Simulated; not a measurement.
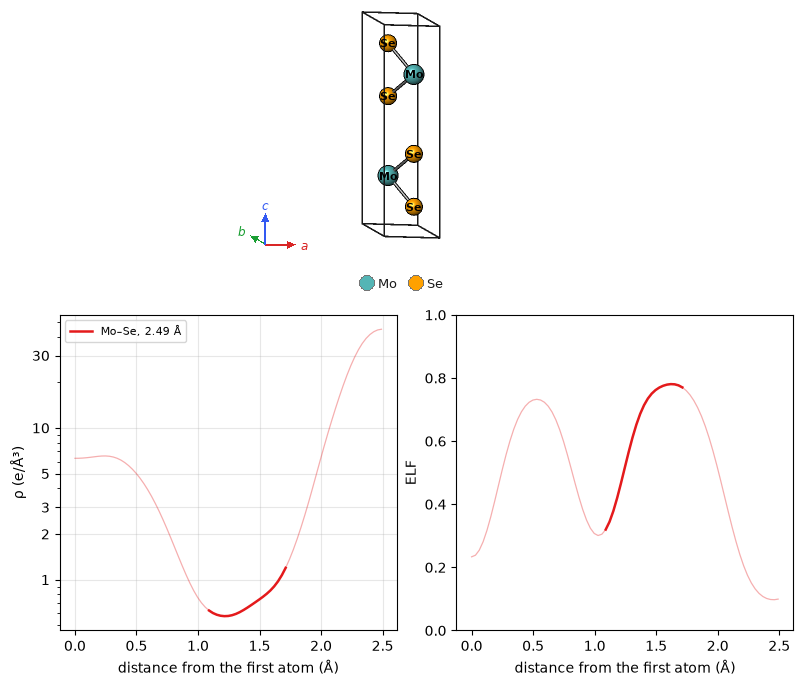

Figure 1: MoSe₂. Valence pseudo-density and ELF along straight lines between neighbouring atoms. Thin, pale parts lie inside the atomic spheres. The structure is drawn too.

Space group P6₃/mmc; not relaxed (largest force 0.6 eV/Å); computed pressure about 4 GPa in this cell.

The calculation used Kohn-Sham DFT of a periodic cell, HSE06, built-in PAW.

In a PAW calculation such maps are meaningful between the atoms, not at the nuclei.

### What can be read from the curves?

Mo–Se (2.49 Å): the density is about 0.58 e/Å³ at the midpoint; the ELF is about 0.50 at the midpoint.

Time and hardware: a run of the HSE06 band structure behind this took 2.4 min (wall time) on one NVIDIA H100 GPU, with 2 threads of AMD EPYC 7R13 (Zen 3). Shared host; development build.
